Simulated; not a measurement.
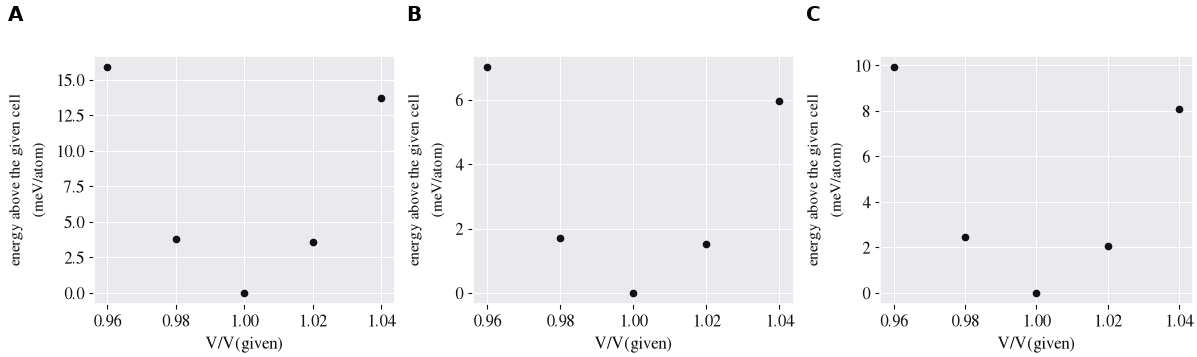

Each panel shows the energy above the given cell against V/V(given) for one of these solids: LaAlGe, I4_1md (No. 109), 23.3 Å³/atom; Si₂Mo, I4/mmm (No. 139), 13.2 Å³/atom; SrSi, Cmcm (No. 63), 27.4 Å³/atom.

How it was computed, with an electronic-structure code: plane-wave density functional theory, PAW datasets, Gaussian smearing 0.05 eV: equation of state, the given zero-pressure cell scaled in volume with shape and atoms relaxed (as far as symmetry leaves them free). Level: r2SCAN with D4, no spin polarisation. The state reached is without moments.

> Match the panels to the solids.

A is Si₂Mo (energy above the given cell from 0.00 meV/atom to 15.90 meV/atom); B is SrSi (energy above the given cell from 0.00 meV/atom to 7.02 meV/atom); C is LaAlGe (energy above the given cell from 0.00 meV/atom to 9.93 meV/atom).

For LaAlGe, limits of the calculation: no spin-orbit coupling, which matters for these elements.

Timing: 15 of the runs behind this (inputs of 3 to 6 atoms) needed 7.6 to 40 s of wall time each (median 16 s), on 4 to 8 threads of Arm Neoverse V1 or Arm Neoverse V2. The hosts were shared, and the program was a development build.
